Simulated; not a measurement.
A periodic structure is given below.

```
CELL_PARAMETERS angstrom
3.56335 0.00000 0.00000
0.00000 13.64466 0.00000
0.00000 0.00000 3.59986
ATOMIC_POSITIONS crystal
Ti 0.50000 0.60317 0.75000
Ti 0.00000 0.89683 0.25000
Si 0.50000 0.94170 0.75000
Si 0.00000 0.55830 0.25000
Si 0.00000 0.75019 0.75000
Si 0.50000 0.74981 0.25000
Ti 0.00000 0.10317 0.75000
Ti 0.50000 0.39683 0.25000
Si 0.00000 0.44170 0.75000
Si 0.50000 0.05830 0.25000
Si 0.50000 0.25019 0.75000
Si 0.00000 0.24981 0.25000
```

### Give a crystallographic description of this input.

The formula is TiSi₂. The symmetry is that of Cmcm (No. 63), on a base-centred orthorhombic lattice. It has 12 atoms to the cell (4 Ti, 8 Si). Counting contacts within bonding distance, the coordination numbers are Ti 10 and Si 8. Some metal-metal contacts may not be counted.

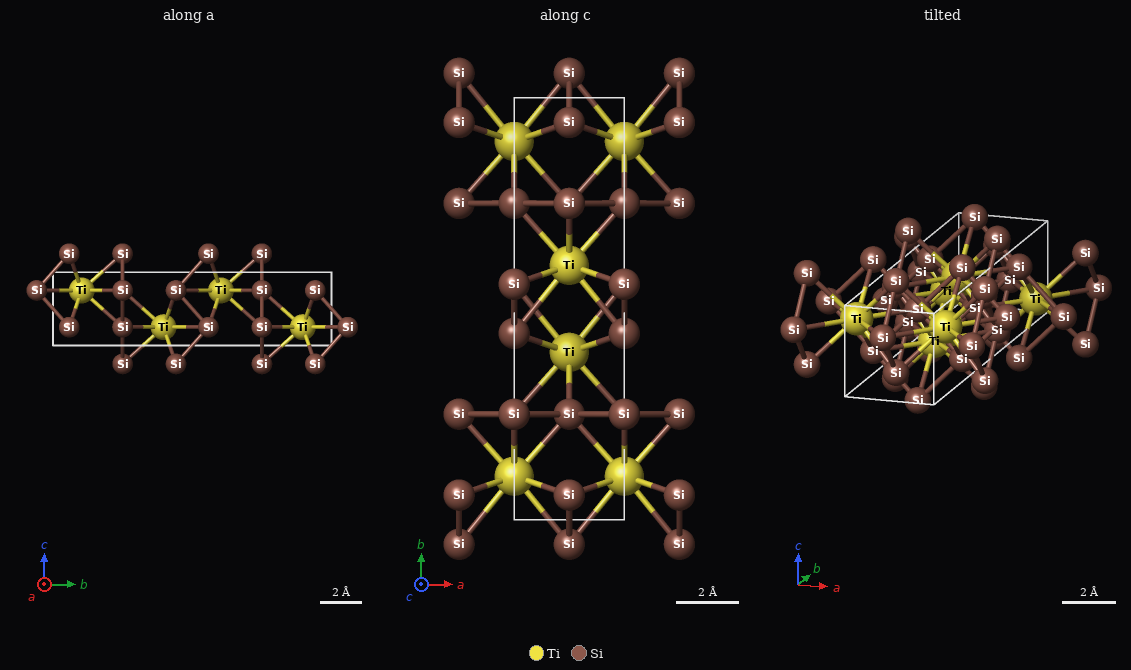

A ball-and-stick picture of a crystal structure, seen along the a axis, along the c axis and slightly off an axis. Atoms at the boundary of the conventional unit cell (the box) are drawn once for each face, edge or corner they touch. Some atoms of the next cells are drawn as well.

The initial geometry was a structure listed in the Materials Project. The cell was then strained or its atoms displaced on purpose. It was set up as input for a calculation with the program.

The r2SCAN fixed-volume relaxation behind this (6 atoms in its input) was stopped at its time limit after 6.6 min of wall time on one thread of Intel Xeon at 2.5 GHz (Skylake/Cascade Lake), with a peak memory of 1.1 GiB. Command: `dft run input.yaml --threads 1 --pin off --max-ram 2560MiB --backend cpu --events-out ev --progress --plain --runs-dir out`. The host was shared, so the time is rough. The program was a development build.
